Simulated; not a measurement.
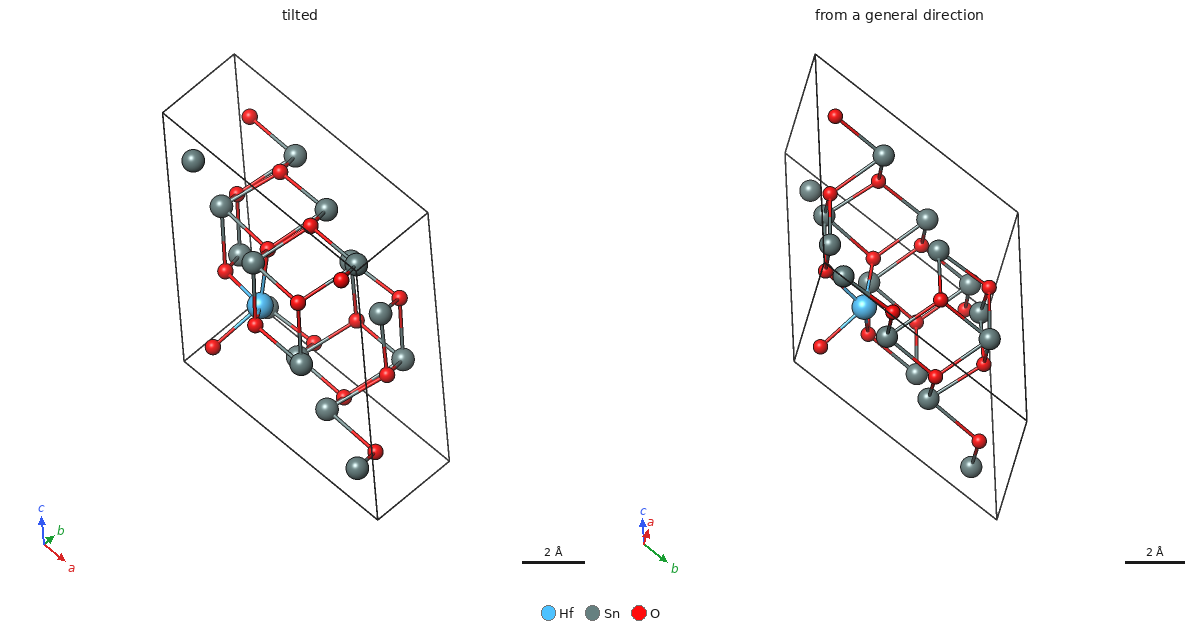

Crystal structure, ball-and-stick style, seen slightly off an axis and from a general direction. The supercell is outlined; an atom on or near a face, edge or corner is repeated at each equivalent position. The host is SnO, in a cell of 32 sites, and the cell carries a charge of -1.

Which defect is modelled here, and what are its neighbours?

Hafnium on a tin site (a substitutional impurity). It is bonded to four O at about 2.1 Å.

Setup: unnamed code, DFT PBE, scalar-relativistic, plane waves, PAW; a basis cut at 420 eV, 3×3×3 k-mesh, Gaussian smearing of 0.02 eV, collinear spins.

Does the cell have a net magnetic moment?

No net moment in this solution.

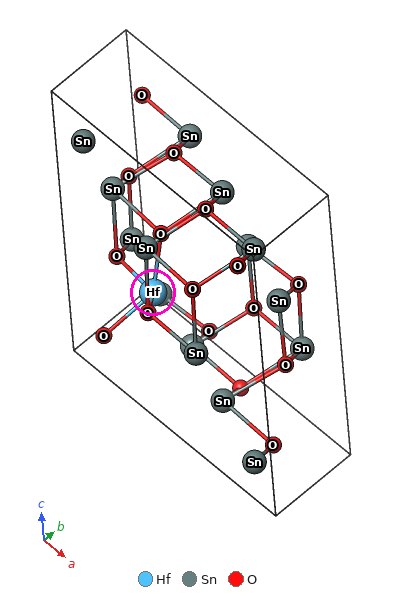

The same cell with a ring at the defect's site.

The atoms were relaxed in the host's cell with DFT PBE, scalar-relativistic, plane waves, PAW.

A run of the PBE relaxation behind this (32 atoms in its input) took 12 min on 4 threads of Intel Xeon Platinum 8259CL (Skylake/Cascade Lake), with a peak memory of 4.2 GiB. The machine was shared, so the time is rough. The program was a development build.
